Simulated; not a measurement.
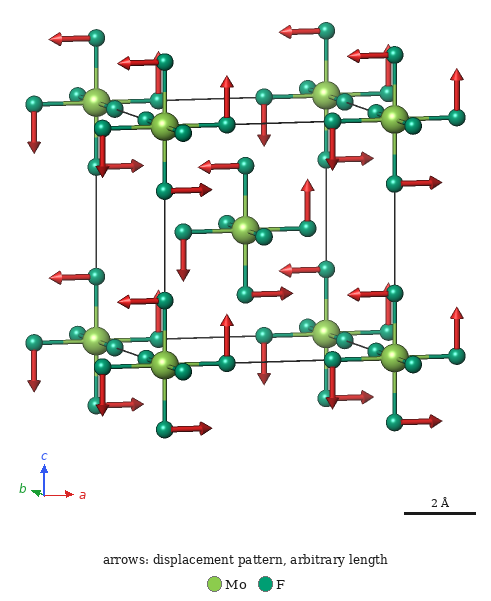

The lowest optical mode of solid MoF6, space group Im-3m (No. 229), at the zone centre. Displacements are drawn as red arrows; their common scale and sign are arbitrary. A ball-and-stick model of the conventional cell (2 times the calculation's cell), seen slightly off an axis. Lengths and directions refer to the drawn axes.

Theory: DFT PBE, scalar-relativistic, plane waves, PAW. Set-up: plane-wave cutoff 420 eV; k-point mesh 6 × 6 × 6; occupations fixed; no spin polarisation.

Frequencies are those without the non-analytic (LO–TO) term.

Question: Is the structure stable against all modes at this point?

Answer: No. This is the T₁g mode (triply degenerate; one member of the set is drawn) at 0.67i THz, the lowest optical level, silent by symmetry (neither infrared- nor Raman-active). The Mo atoms stay at rest; atoms of one kind move against one another, with no net shift of their sublattice; the F–Mo bond lengths don't change to first order, so for these it is a bending, tilting or sliding motion. The frequency is imaginary, so the structure is unstable against this distortion. Freezing in the drawn pattern lowers the space group from Im-3m to I4/m (No. 87).

The PBE phonon run behind this needed 9 min of wall time on one thread of Intel Xeon at 2.7 GHz, with a peak memory of 1.5 GiB. Command: `dft run input.yaml --threads 1 --pin off --max-ram 2560MiB --backend cpu --events-out ev --progress --plain --runs-dir out`. The host was shared with other jobs. The program was a development build.
